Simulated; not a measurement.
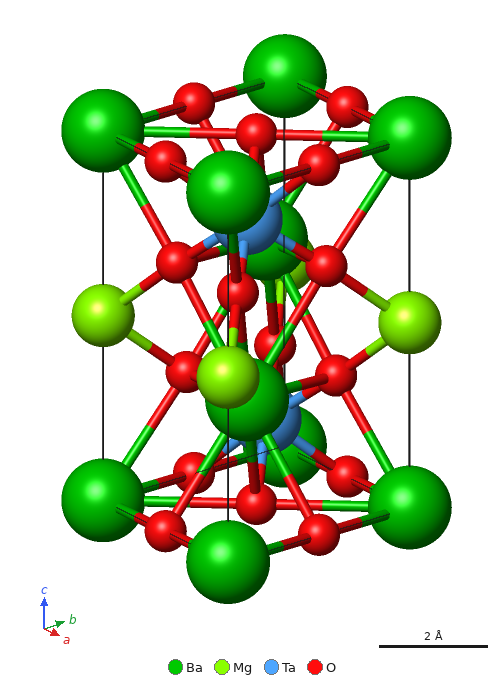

Ball-and-stick model, viewed slightly off an axis. Lines trace the edges of the conventional unit cell. Cell: a = 5.73 Å, b = 5.73 Å, c = 7.04 Å, α = 90.00°, β = 90.00°, γ = 120.00°.

The geometry is that of a structure as deposited in the Crystallography Open Database, scaled to 97.7 % of the listed volume, without relaxation. The program was used for an electronic-structure calculation on it.

Explain the picture.

Answer. The material is Ba3MgTa2O9. The lattice is primitive hexagonal and the space group P-3m1 (No. 164). The cell comprises 1 formula unit: 3 Ba, 1 Mg, 2 Ta, 9 O. Ba is linked to twelve O in a cuboctahedral arrangement at about 2.8 Å. The Mg atoms are each bonded to six O in an octahedral arrangement at about 2.1 Å. Each Ta atom is coordinated by six O in a distorted octahedral arrangement at about 1.9 to 2.1 Å. O takes two kinds of site: 3e with four Ba and two Ta in a distorted octahedral arrangement (about 2.9 Å to Ba, 2.1 Å to Ta); 6i with four Ba, one Mg and one Ta in a distorted octahedral arrangement (about 2.9 Å to Ba, 2.1 Å to Mg, 1.9 Å to Ta). The bonds build a three-dimensional framework.

Computational set-up: DFT, PAW plane waves, r2SCAN, cutoff 500 eV, a 5×5×4 k-point grid, Fermi-Dirac smearing of 0.01 eV, no spin polarisation.

Does it come out as a metal, or with a gap?

Answer. An insulator at this level, with a gap of 3.92 eV on the k-mesh.

What net charge does each kind of atom have (Bader)?

Answer. Ba +1.58 e; Mg +1.77 e; Ta +2.95 e; O -1.38 e.

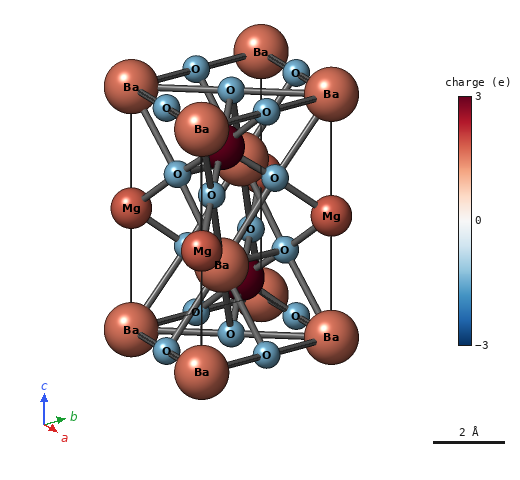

The atoms coloured by those charges. The run's cell of 15 atoms is drawn.

Is this an equilibrium geometry for the method given?

Answer. No. The largest force is 0.08 eV/Å, on Ba. The pressure is 4.3 GPa, so the cell would expand.

Time and hardware: the run behind this (15 atoms in its input) needed 2.2 min of wall time on one thread (processor not recorded). The program was a development build.
